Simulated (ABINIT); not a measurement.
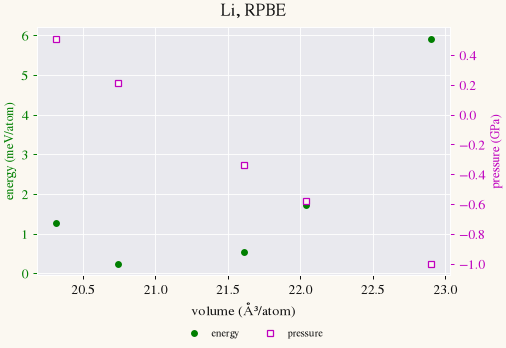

The plot gives the computed energy and pressure against volume for Li, space group Im-3m (No. 229).

Cell as given: a = 3.039 Å, b = 3.039 Å, c = 3.039 Å, α = 109.47°, β = 109.47°, γ = 109.47°; 1 atom.

Calculation (ABINIT 10.8.3): plane-wave DFT, no spin polarisation; energies at scaled volumes of the given cell, shape and fractions fixed, counted from the fit's minimum, third-order Birch-Murnaghan fit. Level: RPBE.

```csv
setting,value
k mesh,11×11×11
occupations,Fermi–Dirac
smearing width,0.05 eV
potentials,JTH PAW PBE v2.0
wave cutoff,408.2 eV
program settings,ecut fine grid 816.342 eV
```

The points at volume 21.18 Å³/atom and 22.47 Å³/atom are left out of the plot. What values does the calculation give there?

```csv
volume (Å³/atom),energy (meV/atom),pressure (GPa)
21.18,0.02,-0.08
22.47,3.53,-0.80
```

Caveats: pressures at fixed basis lie under the slope of the energies.

Time and hardware: the RPBE equation of state behind this took 18 s of wall time on one thread of Arm Neoverse V2. Command: `abinit run.abi > log 2>&1`. The host was shared with other jobs, which can slow a run.
